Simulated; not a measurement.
## Electronic structure of HfSiO4 in real space

```xyz
24
Lattice="6.5725 0.0000 0.0000 0.0000 6.5725 0.0000 0.0000 0.0000 5.9632" Properties=species:S:1:pos:R:3 pbc="T T T"
Hf    0.0000    3.2862    1.4946
Hf    3.2862    0.0000    4.4762
Hf    0.0000    0.0000    0.0038
Hf    3.2862    3.2862    2.9854
Si    3.2862    0.0000    1.4946
Si    0.0000    3.2862    4.4762
Si    0.0000    0.0000    2.9854
Si    3.2862    3.2862    0.0038
O     6.5724    5.3613    1.8992
O     3.2861    2.0750    4.8808
O     4.4974    0.0000    0.4083
O     1.2111    3.2862    3.3899
O     6.5724    1.2112    1.8992
O     3.2861    4.4975    4.8808
O     2.0749    0.0000    0.4085
O     5.3611    3.2862    3.3901
O     3.2864    1.2112    2.5808
O     0.0001    4.4975    5.5624
O     1.2113    0.0000    4.0715
O     4.4976    3.2862    1.0899
O     0.0001    2.0750    5.5624
O     3.2864    5.3613    2.5808
O     2.0751    3.2862    1.0901
O     5.3613    0.0000    4.0717
```

Space group I4₁/amd (the symbol depends on the tolerance).

Computed with an electronic-structure code, DFT LDA, plane waves, PAW.

The density is the valence pseudo-density of a PAW calculation; it isn't the true density close to the nuclei.

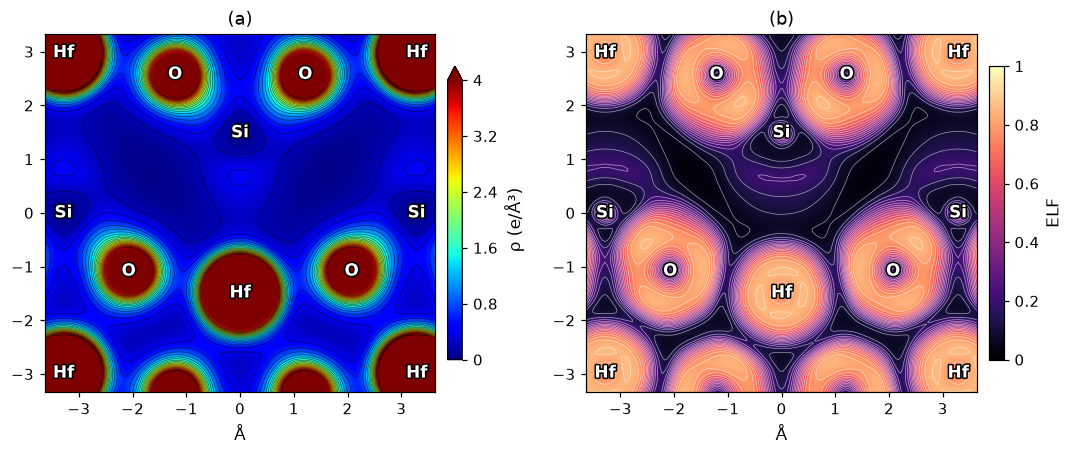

Figure 1. (a) valence pseudo-density; (b) ELF on the (010) plane of the conventional cell.

What do the fields say about this system?

Answer.
- Atoms in the plane: Hf, Si and O.
- Si–O (1.63 Å): ρ at the midpoint is about 1.2 e/Å³; the ELF peaks at about 0.85 between the atoms: a short, strongly polar bond.
- Hf–O (2.11 Å): ρ at the midpoint is about 0.69 e/Å³; the ELF peaks at about 0.85 in the valence shell of O, 0.6 Å from its nucleus, and drops to about 0.15 between the two atoms; no localised pair shows between them.
- Hf–O (2.25 Å): the density is about 0.5 e/Å³ at the midpoint; the ELF peaks at about 0.85 in the valence shell of O, 0.6 Å from its nucleus, and drops to about 0.15 between the two atoms (no shared electron pair shows on this line).
- Between the atoms the lowest density in this plane is 0.04 e/Å³.
- The features right at Hf lie inside the PAW spheres, where the map follows smoothed inner orbitals and isn't to be read closely.

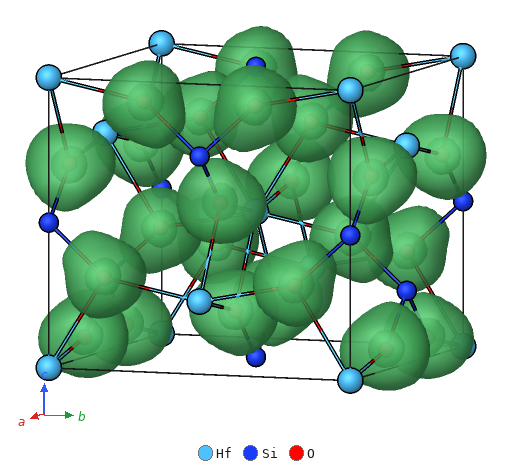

Figure 2. Isosurface of the ELF at 0.7 (green), seen slightly off an axis. Only the valence region is drawn (cores and ρ < 0.01 e/Å³ removed). Sticks mark near contacts.

Describe the localisation domains.

Answer. The surface consists of 16 regions on O in which the atom's valence shell and bonds are merged, counted in one cell of 24 atoms. Regions shared between cells count once.

Does the calculation make it a metal, or give it a gap?

Answer. It is gapped, with a Kohn–Sham gap of 5.3 eV on the k-point mesh (the band edges may lie off the mesh, which would make the gap smaller).

The run behind this (12 atoms in its input) took 69 s (wall time) on one thread of Arm Neoverse V1. The host was shared, and the program was a development build.
